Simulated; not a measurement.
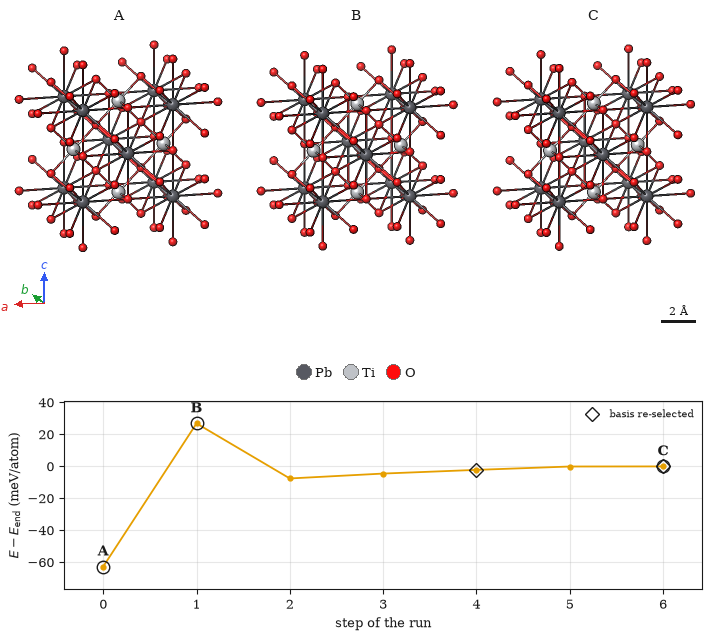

Frames of a relaxation of solid TiPbO$_{3}$ (set up in Pm-3m), marked on the history of the run. Style: ball-and-stick. Shown: the cell of the calculation, slightly off an axis.

The start goes back to a measured structure.

All numbers below come from DFT, PAW plane waves, PBE. Settings: plane-wave cutoff 420 eV; k-point mesh 5 × 7 × 5; occupations fermi dirac; smearing width 0.1 eV; no spin polarisation; cell and atoms relaxed; force threshold 0.03 eV/Å; at most 80 steps.

> What happens along the run?

The atoms keep their places relative to the cell (all moves are under 0.005 Å). The volume changes by −7.6 %, with a = c 5.583 → 5.437 Å (−2.6 %), b 3.948 → 3.844 Å (−2.6 %). Among the contacts that change: O–Pb 2.791 → 2.718 Å, O–Ti 1.974 → 1.922 Å. The space group stays Pm-3m (No. 221). The energy rises by 62.6 meV per atom in 4 accepted moves (6 points after the start). With the target pressure of 20 GPa, the enthalpy E + pV changes by −54.8 meV per atom. All forces vanish by symmetry, so only the cell relaxes. The pressure goes from 2.54 to 20.00 GPa. At 2 points the geometry stayed and the basis and grid were re-selected for the new cell (energy shift of 2.3 meV per atom at most each time). The run took roughly 2.1 core-minutes on a shared host. Energy changes below include the shifts from bases selected anew. From step 0 to 1: volume −9.4 %, energy +89.5 meV per atom. From step 1 to 6: volume +1.9 %, energy −26.9 meV per atom.
